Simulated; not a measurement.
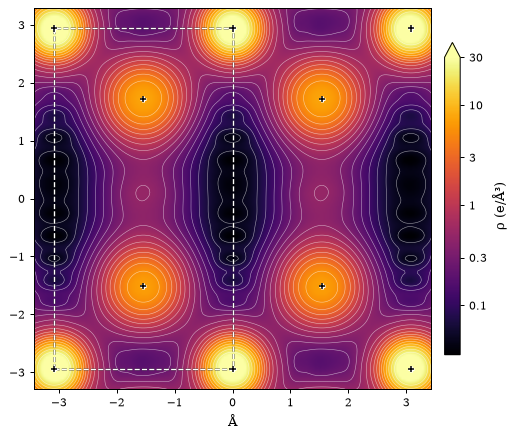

The valence pseudo-density on a plane through atoms (crosses mark nuclei in the plane).

Theory: DFT PBE, scalar-relativistic, plane waves, PAW.

Candidates:
A. GaP, a = 5.19 Å, b = 5.19 Å, c = 5.19 Å, α = 90.00°, β = 90.00°, γ = 90.00°. Space group F-43m; computed pressure about 20 GPa in this cell.
B. Ga2O3, a = 12.45 Å, b = 3.08 Å, c = 5.88 Å, α = 90.00°, β = 103.70°, γ = 90.00°. Space group C2/m; a cell that goes back to a database of computed crystals (as listed there, or changed since), not necessarily the ambient phase.
C. SiC, a = 4.38 Å, b = 4.38 Å, c = 4.38 Å, α = 90.00°, β = 90.00°, γ = 90.00°. Space group F-43m; a cell that goes back to a database of computed crystals (as listed there, or changed since), not necessarily the ambient phase.

Which system is this?

Candidate B: Ga2O3 on the (100) plane of the conventional cell, which holds Ga and O. Ga–O (1.97 Å): ρ is about 0.64 e/Å³ halfway. Ga–O (2.11 Å): ρ is about 0.47 e/Å³ halfway.

Timing: 3 timed runs behind this (PBE cell relaxation; inputs of 2 to 10 atoms) needed 3.5 s to 2.4 min of wall time each, on 1 to 8 threads of AMD EPYC 7R43 (Zen 3) or Intel Xeon at 2.5 GHz (Skylake/Cascade Lake). The hosts were shared, and the program was a development build.
